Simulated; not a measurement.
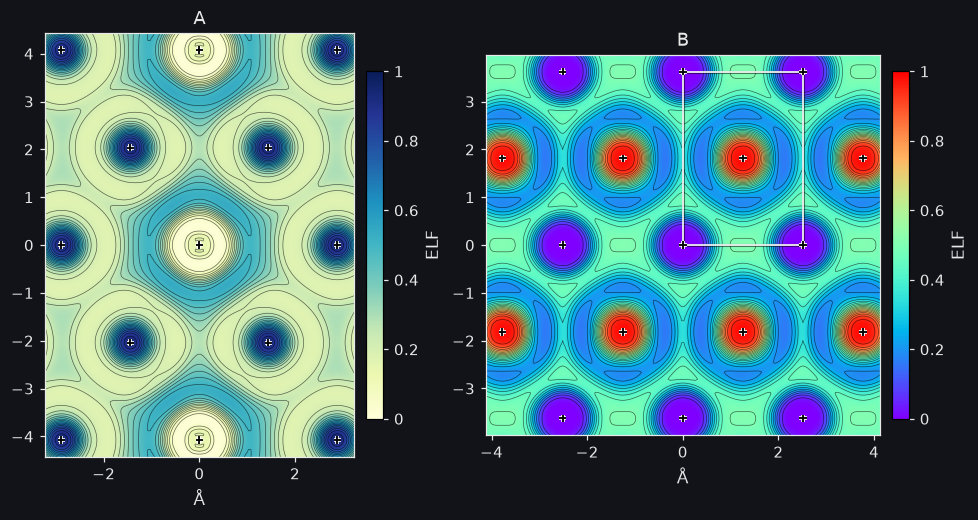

The electron localisation function of 2 systems, each on a plane through atoms (crosses mark nuclei in the plane).

Computed with DFT PBEsol, scalar-relativistic, plane waves, PAW.

System 1: AlCu$_{3}$, the (110) plane of the conventional cell. Space group Fm-3m; a cell that goes back to a database of computed crystals (as listed there, or changed since), not necessarily the ambient phase; computed without spin polarisation.

System 2: BeCo, the (101̄) plane of the conventional cell. Space group P4/mmm; changed on purpose from its base cell (biaxial strain in the a-b plane, c and atoms relaxed: -2.0 %); computed pressure about 5 GPa in this cell; spin-polarised.

### Which map belongs to which system?

Panel A is system 1, AlCu$_{3}$: the plane holds Al and Cu. Al–Cu (2.50 Å): the ELF is about 0.40 at the midpoint. Panel B is system 2, BeCo: the plane holds Be and Co. Be–Co (2.21 Å): the ELF is about 0.30 at the midpoint; no localised pair shows between them.

Timing: of two timed runs behind this (PBEsol cell relaxation; inputs of 2 to 4 atoms), the shorter took 35 s of wall time and the longer 4.5 min, on one thread of AMD EPYC 7R43 (Zen 3) or Arm Neoverse V1. The hosts were shared with other jobs. The program was a development build.
